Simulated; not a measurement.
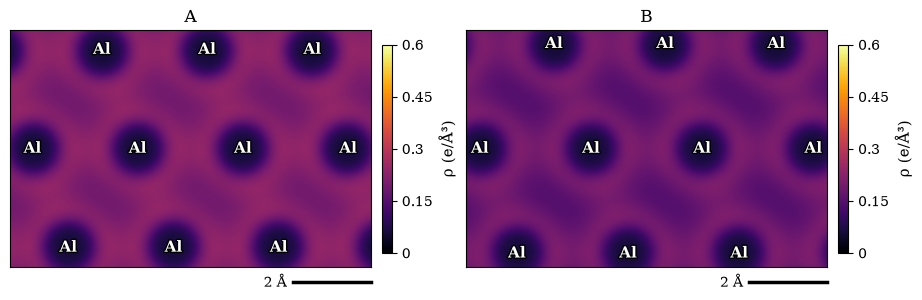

Al. The valence pseudo-density of two cells that differ in size and shape, on the (010) plane of each (indices in the axes of the calculation cell), at one length scale and on one colour scale: B has 17.6 Å³ an atom and A 14.9.

A structure from a database of computed crystals, not necessarily the ambient phase; computed without spin polarisation.

Method: DFT r2SCAN, scalar-relativistic, plane waves, PAW.

The density is the valence pseudo-density of a PAW calculation; it isn't the true density close to the nuclei.

The larger cell:

```
CELL_PARAMETERS angstrom
-1.63896 1.63896 1.63896
1.63896 -1.63896 1.63896
1.63896 1.63896 -1.63896
ATOMIC_POSITIONS crystal
Al 0.00000 0.00000 0.00000
```

The smaller cell: a = 2.687 Å, b = 2.687 Å, c = 2.687 Å, α = 109.89°, β = 109.89°, γ = 108.64°.

Question: What does the compression do to the bonding and the properties?

Answer: From the larger cell to the smaller, Al–Al goes from 2.84 to 2.69 Å, and the density at its midpoint from 0.2 to 0.23 e/Å³; the pressure goes from −6 to 8 GPa.

Timing: of two timed runs behind this (r2SCAN single point), the shorter took 11 s of wall time and the longer 18 s, on one thread of Intel Xeon at 2.5 GHz (Skylake/Cascade Lake). The hosts were shared with other jobs. The program was a development build.
